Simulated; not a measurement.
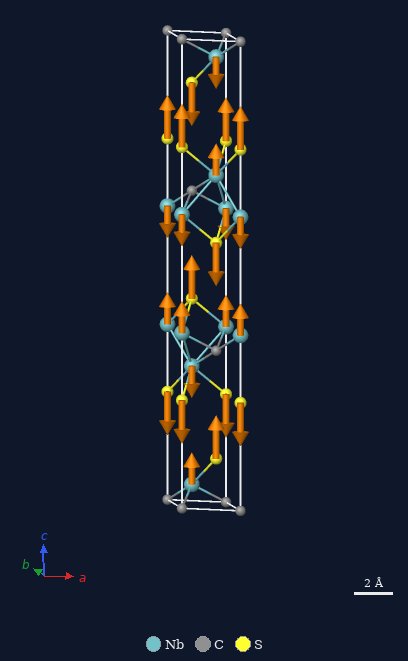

This is a relaxation of a crystal of Nb2CS2 (set up in R-3m) (coarse preliminary run). The starting structure is drawn; orange arrows show the displacements (the part carried along by the change of the cell is left out), magnified 10 times.

The picture is a ball-and-stick view of the conventional cell (3 times the calculation's cell), seen slightly off an axis. Lengths and directions refer to the drawn axes.

These are results of an electronic-structure code, DFT PBE+D3(BJ), scalar-relativistic, plane waves, PAW, not measurements. (plane-wave cutoff 420 eV; k-point mesh 9 × 9 × 9; occupations gaussian; smearing width 0.1 eV; no spin polarisation; cell and atoms relaxed; force threshold 0.05 eV/Å; at most 80 steps)

**Which element moves most?**

Sulfur: up to 0.24 Å, against 0.17 Å for niobium.

**Describe the change and its energy.**

The largest moves relative to the cell, 0.24 Å, are those of S atoms. By element the largest moves are S 0.24 Å, Nb 0.17 Å. C stays in place. The drawn cell changes as follows: a = b 3.274 → 3.256 Å (−0.6 %), c 25.465 → 24.964 Å (−2.0 %); the volume changes by −3.1 %. Near-neighbour distances that change, for instance: Nb–Nb 2.804 → 3.031 Å, C–Nb 2.155 → 2.224 Å, Nb–Nb 3.274 → 3.256 Å, Nb–S 2.474 → 2.486 Å. Among the angles between lasting bonds that change: Nb–C–Nb 81.2° → 85.9°, Nb–C–Nb 98.8° → 94.1°. The space group stays R-3m (No. 166). The energy falls by 136 meV per atom in 4 accepted moves (5 points after the start). Largest force component: 3.4 eV/Å at the start, 0.0092 eV/Å at the end. Pressure: 12.67 GPa at the start and −0.02 GPa at the end. At 1 point the geometry stayed and the basis and grid were re-selected for the new cell (energy shift of 0.2 meV per atom at most each time).

Timing: a run of the PBE+D3(BJ) cell relaxation behind this (5 atoms in its input) needed 18 s (wall time) on one thread of Intel Xeon Platinum 8488C (Sapphire Rapids), with a peak memory of 0.45 GiB. Command: `dft run input.yaml --threads 1 --pin off --max-ram 3072MiB --backend cpu --events-out ev --progress --plain --runs-dir out`. The host was shared with other jobs. The program was a development build.
